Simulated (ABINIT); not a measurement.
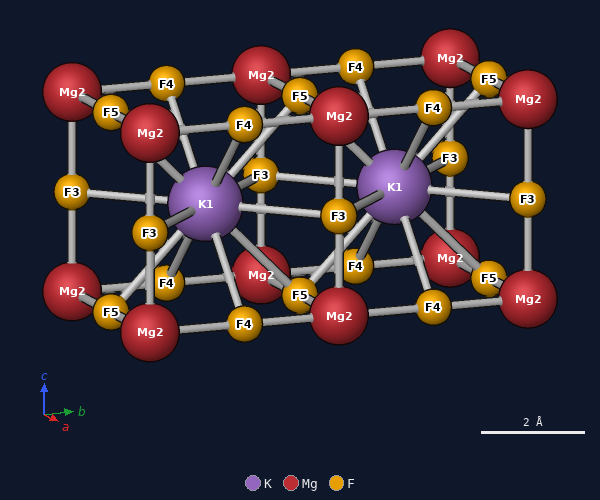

*The structure as given in the input (ball-and-stick view of the cell of the calculation, repeated 1 × 2 × 1, seen slightly off an axis; atoms are numbered from 1 in the order of the input). An atom can appear more than once, as a periodic image.*

Run report: KMgF3, optical-spectrum calculation (part 1 of 2)

- system: KMgF3 (Pm-3m, 5 atoms in the cell)
- method: Kohn-Sham DFT of a periodic cell, PBE, PseudoDojo NC SR PBE v0.4.1 standard, no spin polarisation (ABINIT 10.8.3)

The structure derives from an entry of the Crystallography Open Database.

### What the program printed
```
.Version 10.8.3 of ABINIT
 DATASET    1 : space group Pm -3 m (#221); Bravais cP (primitive cubic)
================================================================================
 Values of the parameters that define the memory need for DATASET  1.
     intxc =       0    ionmov =       0      iscf =       7    lmnmax =       6
     lnmax =       6     mgfft =      45  mpssoang =       3    mqgrid =    3001
     natom =       5  nloc_mem =       1    nspden =       1   nspinor =       1
    nsppol =       1      nsym =      48    n1xccc =    2501    ntypat =       3
    occopt =       1   xclevel =       2
       mpw =        5180          nfft =       91125          nkpt =          20
================================================================================
================================================================================

 DATASET    2 : space group Pm -3 m (#221); Bravais cP (primitive cubic)
================================================================================
 Values of the parameters that define the memory need for DATASET  2.
     intxc =       0    ionmov =       0      iscf =      -2    lmnmax =       6
     lnmax =       6     mgfft =      45  mpssoang =       3    mqgrid =    3001
     natom =       5  nloc_mem =       1    nspden =       1   nspinor =       1
    nsppol =       1      nsym =      48    n1xccc =    2501    ntypat =       3
    occopt =       1   xclevel =       2
       mpw =        5180          nfft =       91125          nkpt =          20
================================================================================
================================================================================

 DATASET    3 : space group Pm -3 m (#221); Bravais cP (primitive cubic)
================================================================================
 Values of the parameters that define the memory need for DATASET  3.
     intxc =       0    ionmov =       0      iscf =       7    lmnmax =       6
     lnmax =       6     mgfft =      45  mpssoang =       3    mqgrid =    3001
     natom =       5  nloc_mem =       1    nspden =       1   nspinor =       1
    nsppol =       1      nsym =      48    n1xccc =    2501    ntypat =       3
    occopt =       1   xclevel =       2
       mpw =        5180          nfft =       91125          nkpt =          20
================================================================================
================================================================================

--------------------------------------------------------------------------------
------------- Echo of variables that govern the present computation ------------
--------------------------------------------------------------------------------
 -outvars: echo values of preprocessed input variables --------
            acell      1.0000000000E+00  1.0000000000E+00  1.0000000000E+00 Bohr
              amu      3.90983000E+01  2.43050000E+01  1.89984032E+01
           diemac      6.00000000E+00
             ecut      4.00000000E+01 Hartree
           getden1          0
           getden2          1
           getden3          0
           getwfk1          0
           getwfk2          0
           getwfk3          2
             iscf1          7
             iscf2         -2
             iscf3          7
              ixc          11
           jdtset        1    2    3
         kptrlatt        8    0    0      0    8    0      0    0    8
          kptrlen      6.02580749E+01
            natom           5
            nband1         20
            nband2         32
            nband3         28
           nbdbuf1          0
           nbdbuf2          4
           nbdbuf3          0
           ndtset           3
            ngfft          45      45      45
             nkpt          20
            nstep1         80
            nstep2        120
            nstep3         80
             nsym          48
           ntypat           3
        optdriver1          0
        optdriver2          0
        optdriver3          8
           prtden1          1
           prtden2          0
           prtden3          1
        prtebands           0
           prteig           0
           prtevk1          0
           prtevk2          0
           prtevk3          1
            prtwf1          0
            prtwf2          1
            prtwf3          1
            rprim      7.5322593601E+00  0.0000000000E+00  0.0000000000E+00
                       0.0000000000E+00  7.5322593601E+00  0.0000000000E+00
                       0.0000000000E+00  0.0000000000E+00  7.5322593601E+00
           shiftk      5.00000000E-01  5.00000000E-01  5.00000000E-01
          spgroup         221
           tolvrs1     1.00000000E-12
           tolvrs2     0.00000000E+00
           tolvrs3     0.00000000E+00
           tolwfr1     0.00000000E+00
           tolwfr2     1.00000000E-12
           tolwfr3     0.00000000E+00
            typat      1  2  3  3  3
         wfk_task1          0
         wfk_task2          0
         wfk_task3          7
           xangst      1.9929499986E+00  1.9929499986E+00  1.9929499986E+00
                       0.0000000000E+00  0.0000000000E+00  0.0000000000E+00
                       0.0000000000E+00  0.0000000000E+00  1.9929499986E+00
                       0.0000000000E+00  1.9929499986E+00  0.0000000000E+00
                       1.9929499986E+00  0.0000000000E+00  0.0000000000E+00
            xcart      3.7661296800E+00  3.7661296800E+00  3.7661296800E+00
                       0.0000000000E+00  0.0000000000E+00  0.0000000000E+00
                       0.0000000000E+00  0.0000000000E+00  3.7661296800E+00
                       0.0000000000E+00  3.7661296800E+00  0.0000000000E+00
                       3.7661296800E+00  0.0000000000E+00  0.0000000000E+00
             xred      5.0000000000E-01  5.0000000000E-01  5.0000000000E-01
                       0.0000000000E+00  0.0000000000E+00  0.0000000000E+00
                       0.0000000000E+00  0.0000000000E+00  5.0000000000E-01
                       0.0000000000E+00  5.0000000000E-01  0.0000000000E+00
                       5.0000000000E-01  0.0000000000E+00  0.0000000000E+00
            znucl       19.00000   12.00000    9.00000

================================================================================

 chkinp: Checking input parameters for consistency, jdtset=   1.

 chkinp: Checking input parameters for consistency, jdtset=   2.

 chkinp: Checking input parameters for consistency, jdtset=   3.

================================================================================
== DATASET  1 ==================================================================

--- !DatasetInfo
iteration_state: {dtset: 1, }
dimensions: {natom: 5, nkpt: 20, mband: 20, nsppol: 1, nspinor: 1, nspden: 1, mpw: 5180, }
cutoff_energies: {ecut:  40.0, pawecutdg:  -1.0, }
electrons: {nelect:   4.00000000E+01, charge:   0.00000000E+00, occopt:   1.00000000E+00, tsmear:   1.00000000E-02, }
meta: {optdriver: 0, ionmov: 0, optcell: 0, iscf: 7, paral_kgb: 0, }
...

 Exchange-correlation functional for the present dataset will be:
  GGA: Perdew-Burke-Ernzerhof functional - ixc=11
  J.P.Perdew, K.Burke, M.Ernzerhof, PRL 77, 3865 (1996)

 Real(R)+Recip(G) space primitive vectors, cartesian coordinates (Bohr,Bohr^-1):
 R(1)=  7.5322594  0.0000000  0.0000000  G(1)=  0.1327623  0.0000000  0.0000000
 R(2)=  0.0000000  7.5322594  0.0000000  G(2)=  0.0000000  0.1327623  0.0000000
 R(3)=  0.0000000  0.0000000  7.5322594  G(3)=  0.0000000  0.0000000  0.1327623
 Unit cell volume ucvol=  4.2734222E+02 bohr^3
 Angles (23,13,12)=  9.00000000E+01  9.00000000E+01  9.00000000E+01 degrees

 getcut: wavevector=  0.0000  0.0000  0.0000  ngfft=  45  45  45
         ecut(hartree)=     40.000   => boxcut(ratio)=   2.05179

--- Pseudopotential description ------------------------------------------------
- pspini: atom type   1  psp file is ./K.upf
  19.00000   9.00000  171031                  znucl, zion, pspdat
12 -101130 2 -1 2222                          pspcod,pspxc,lmax,lloc,mmax
     nproj     2     2     2

- pspini: atom type   2  psp file is ./Mg.upf
  12.00000  10.00000  171031                  znucl, zion, pspdat
12 -101130 1 -1 1510                          pspcod,pspxc,lmax,lloc,mmax
     nproj     2     2     0

- pspini: atom type   3  psp file is ./F.upf
   9.00000   7.00000  171031                  znucl, zion, pspdat
12 -101130 2 -1 832                           pspcod,pspxc,lmax,lloc,mmax
     nproj     2     2     1

   1.29127356E+03                                ecore*ucvol(ha*bohr**3)
--------------------------------------------------------------------------------

================================================================================

--- !BeginCycle
iteration_state: {dtset: 1, }
solver: {iscf: 7, nstep: 80, nline: 4, wfoptalg: 0, }
tolerances: {tolvrs: 1.00E-12, }
...

     iter   Etot(hartree)      deltaE(h)  residm     vres2
 ETOT  1  -163.45770269104    -1.635E+02 3.529E-01 2.750E+02
 ETOT  2  -163.72469609666    -2.670E-01 8.641E-03 8.885E+01
 ETOT  3  -163.75650511538    -3.181E-02 1.112E-04 2.701E+01
 ETOT  4  -163.76201056343    -5.505E-03 4.132E-05 1.392E+00
 ETOT  5  -163.76232382022    -3.133E-04 1.362E-06 1.477E-02
 ETOT  6  -163.76232635344    -2.533E-06 3.505E-08 1.136E-03
 ETOT  7  -163.76232650860    -1.552E-07 2.775E-09 1.033E-04
 ETOT  8  -163.76232652791    -1.931E-08 7.105E-11 1.182E-06
 ETOT  9  -163.76232652803    -1.204E-10 1.783E-12 1.684E-07
 ETOT 10  -163.76232652804    -1.185E-11 3.492E-13 2.248E-09
 ETOT 11  -163.76232652805    -8.697E-12 3.257E-15 9.646E-11
 ETOT 12  -163.76232652805     5.116E-12 7.299E-17 4.132E-13

 At SCF step   12       vres2   =  4.13E-13 < tolvrs=  1.00E-12 =>converged.

 Cartesian components of stress tensor (hartree/bohr^3)
  sigma(1 1)= -1.17237591E-04  sigma(3 2)=  0.00000000E+00
  sigma(2 2)= -1.17237591E-04  sigma(3 1)=  0.00000000E+00
  sigma(3 3)= -1.17237591E-04  sigma(2 1)=  0.00000000E+00

--- !ResultsGS
iteration_state: {dtset: 1, }
comment   : Summary of ground state results
lattice_vectors:
- [  7.5322594,   0.0000000,   0.0000000, ]
- [  0.0000000,   7.5322594,   0.0000000, ]
- [  0.0000000,   0.0000000,   7.5322594, ]
lattice_lengths: [   7.53226,    7.53226,    7.53226, ]
lattice_angles: [ 90.000,  90.000,  90.000, ] # degrees, (23, 13, 12)
lattice_volume:   4.2734222E+02
convergence: {deltae:  5.116E-12, res2:  4.132E-13, residm:  7.299E-17, diffor: null, }
etotal    :  -1.63762327E+02
entropy   :   0.00000000E+00
fermie    :   2.94138287E-02
cartesian_stress_tensor: # hartree/bohr^3
- [ -1.17237591E-04,   0.00000000E+00,   0.00000000E+00, ]
- [  0.00000000E+00,  -1.17237591E-04,   0.00000000E+00, ]
- [  0.00000000E+00,   0.00000000E+00,  -1.17237591E-04, ]
pressure_GPa:   3.4492E+00
xred      :
- [  5.0000E-01,   5.0000E-01,   5.0000E-01,  K]
- [  0.0000E+00,   0.0000E+00,   0.0000E+00, Mg]
- [  0.0000E+00,   0.0000E+00,   5.0000E-01,  F]
- [  0.0000E+00,   5.0000E-01,   0.0000E+00,  F]
- [  5.0000E-01,   0.0000E+00,   0.0000E+00,  F]
cartesian_forces: # hartree/bohr
- [ -0.00000000E+00,  -0.00000000E+00,  -0.00000000E+00, ]
- [ -0.00000000E+00,  -0.00000000E+00,  -0.00000000E+00, ]
- [ -0.00000000E+00,  -0.00000000E+00,  -0.00000000E+00, ]
- [ -0.00000000E+00,  -0.00000000E+00,  -0.00000000E+00, ]
- [ -0.00000000E+00,  -0.00000000E+00,  -0.00000000E+00, ]
force_length_stats: {min:   0.00000000E+00, max:   0.00000000E+00, mean:   0.00000000E+00, }
...

 Integrated electronic density in atomic spheres:
 ------------------------------------------------
 Atom  Sphere_radius  Integrated_density
    1        2.00000          6.95831081
    2        2.00000          8.36529027
    3        2.00000          7.09674369
    4        2.00000          7.09674369
    5        2.00000          7.09674369
================================================================================

 ----iterations are completed or convergence reached----
```
